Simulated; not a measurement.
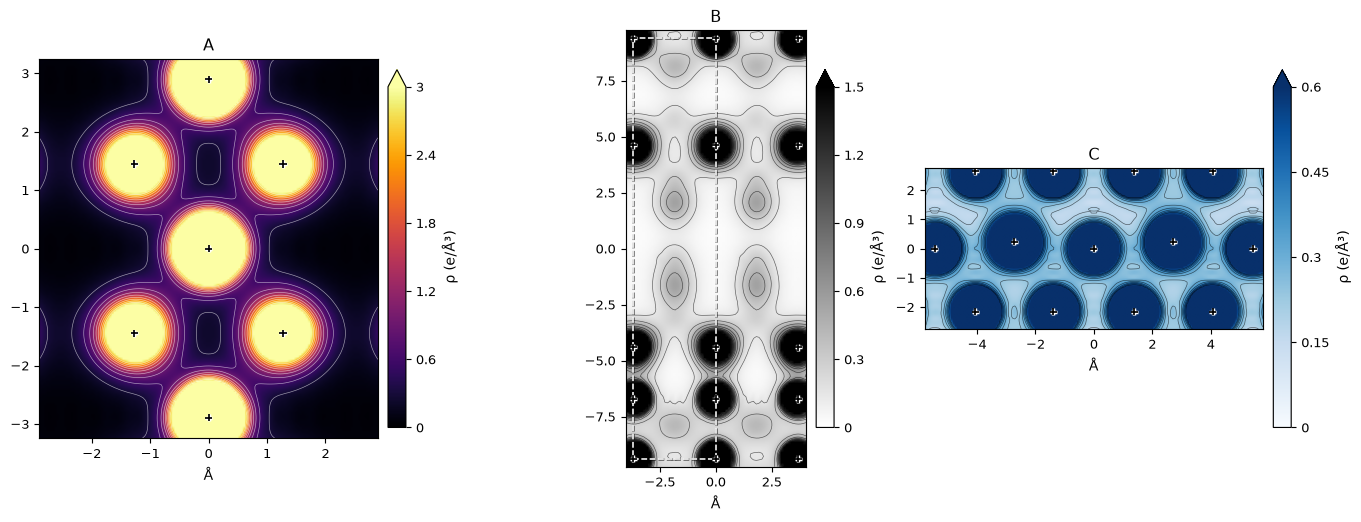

The valence charge density (pseudo) of 3 systems, each on a plane through atoms (crosses mark nuclei in the plane).

All numbers below come from DFT PBEsol, scalar-relativistic, plane waves, PAW.

System 1: CuO, the (110) plane of the conventional cell. Space group Cccm; computed without spin polarisation.

```
Cu O
1.0
     0.00000   -4.08463    0.00000
     4.08870    0.00000    0.31923
    -0.39731    0.00000    5.07650
Cu O
4 4
Direct
  0.75000 0.25000 0.00000
  0.25000 0.75000 0.00000
  0.25000 0.25000 0.50000
  0.75000 0.75000 0.50000
  0.50004 0.00000 0.25000
  0.00004 0.50000 0.25000
  0.49996 0.00000 0.75000
  0.99996 0.50000 0.75000
```

System 2: Cu3Sn, the (100) plane of the conventional cell. Space group Pmmn; computed without spin polarisation.

System 3: CrCuSe2, the (100) plane of the conventional cell. Space group R3m; spin-polarised.

```xyz
12
Lattice="3.6795 0.0000 0.0000 -1.8397 3.1865 0.0000 0.0000 0.0000 18.7821" Properties=species:S:1:pos:R:3 pbc="T T T"
Cr    1.8398    1.0622    6.2178
Cr    0.0000    2.1244   12.4785
Cr    0.0000    0.0000   18.7391
Cu    0.0000    0.0000    2.6316
Cu    1.8398    1.0622    8.8924
Cu    0.0000    2.1244   15.1531
Se    0.0000    0.0000    4.9380
Se    1.8398    1.0622   11.1989
Se    0.0000    2.1244   17.4595
Se    1.8398    1.0622    1.4385
Se    0.0000    2.1244    7.6994
Se    0.0000    0.0000   13.9600
```

Question: Which map belongs to which system?

Answer: Panel A is system 1, CuO: the plane holds Cu and O. Cu–O (1.93 Å): the density is about 0.69 e/Å³ at the midpoint. Panel B is system 3, CrCuSe2: the plane holds Cr, Cu and Se. Cu–Se (2.31 Å): the density is about 0.58 e/Å³ at the midpoint. Panel C is system 2, Cu3Sn: the plane holds Cu and Sn. Cu–Cu (2.56 Å): the density is about 0.27 e/Å³ at the midpoint.

Wall time of the runs: PBEsol single point (8 atoms), 2.1 min on 2 threads; PBEsol cell relaxation (2 runs, 4 atoms), 7.2 to 13 min each on one thread. They ran on various AMD EPYC and Intel Xeon processors. Launch command of the longest: `dft run input.yaml --threads 1 --pin off --max-ram 2560MiB --backend cpu --events-out ev --progress --plain --runs-dir out`. Each time covers all that its run computed. The hosts were shared, and the program was a development build.
